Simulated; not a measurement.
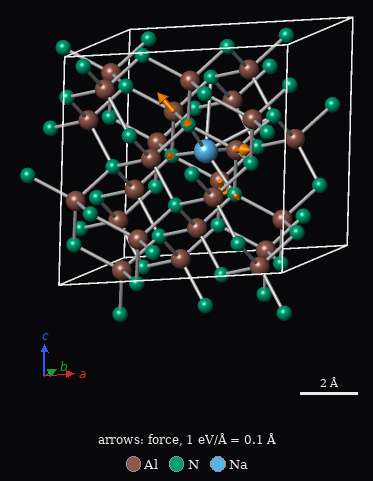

Starting geometry of a defect cell of composition NaAl$_{24}$N$_{24}$ with the computed forces as orange arrows. A ball-and-stick model of the cell of the calculation (origin shifted), seen slightly off an axis.

Case: Na interstitial, charge +0, atoms relaxed at the host's cell.

These are results of an electronic-structure code, DFT PBE, scalar-relativistic, plane waves, PAW, not measurements. (plane-wave cutoff 420 eV; k-point mesh 2 × 2 × 2; occupations gaussian; smearing width 0.01 eV; mesh shifted by (0.5, 0.5, 0.5); collinear spin; atoms relaxed in a fixed cell; force threshold 0.025 eV/Å; at most 45 steps)

Question: What follows when this structure is relaxed?

Answer: It isn't relaxed: the largest force vector, on Al atoms, is 9.01 eV/Å. The final displacements follow the starting forces only in part (cosine between the two patterns 0.32). After 8 geometry steps the energy has fallen by 6.836 eV per cell of the calculation. The largest force component goes from 9 to 0.0053 eV/Å. The Na atom moves most: 1.04 Å along [1 1 1]. Largest moves by element: Na 1.04 Å, Al 0.24 Å, N 0.14 Å. The lattice vectors keep their values. Among the contacts that change: Al–Na 3.261 → 2.532 Å, N–Na 2.786 → 2.106 Å, N–Na 1.849 → 2.299 Å, Al–Na 1.819 → 2.225 Å. Bond angles that change, for instance: N–Na–N 115.7° → 84.9°, N–Na–N 68.4° → 98.0°, N–Na–N 142.6° → 170.5°. The run took 2.3 min on 4 threads of Arm Neoverse V2, on a shared host, peak memory 1.7 GiB.

Limits of the set-up: the k-point mesh may be coarse for a cell with partly filled bands; the periodic images lie only 8.0 Å apart, so the values are limited by the cell's size.
